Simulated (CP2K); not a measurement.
Consider CuAu3.

```
Au Cu
1.0
     3.98000    0.00000    0.00000
     0.00000    3.98000    0.00000
     0.00000    0.00000    3.98000
Au Cu
3 1
Cartesian
  2.0776 1.9893 3.9669
  1.9556 3.9537 1.9586
  0.0194 1.9762 1.9259
  0.0041 0.0183 0.0332
```

Space group P1; changed on purpose from its base cell (atoms moved at random by about 0.05 A); not relaxed (largest force 0.8 eV/Å); computed pressure about 13 GPa in this cell.

Level of theory: CP2K, Kohn-Sham DFT of a periodic cell, PBE, GTH-PBE with UZH-TZVP basis.

Question: What can the converged electron localisation function tell about the bonding?

Answer: Cu–Au (2.74 Å): the ELF is about 0.25 at the midpoint (no localised pair shows between them).
Cu–Au (2.80 Å): the ELF is about 0.25 at the midpoint: no localised pair shows between them.
Cu–Au (2.83 Å): the ELF is about 0.25 at the midpoint (no localised pair shows between them).

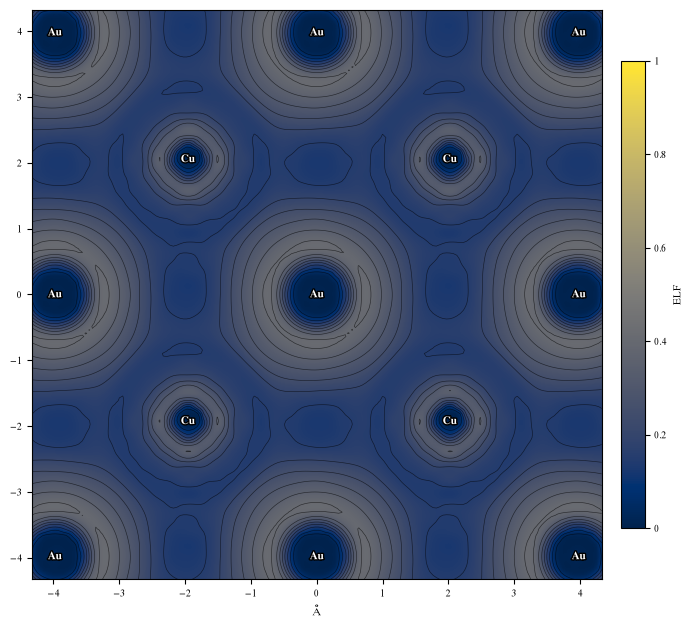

Computed electron localisation function on the (010) plane of the conventional cell. 

The PBE single point behind this (4 atoms in its input) took 1.8 min (wall time) on 2 MPI ranks of AMD EPYC 9R45 (Zen 5). Launch command: `OMP_NUM_THREADS=1 mpirun -n 2 cp2k.psmp -i cuau3_scf.inp -o cuau3_scf.out`. The host was shared, so the time is rough.
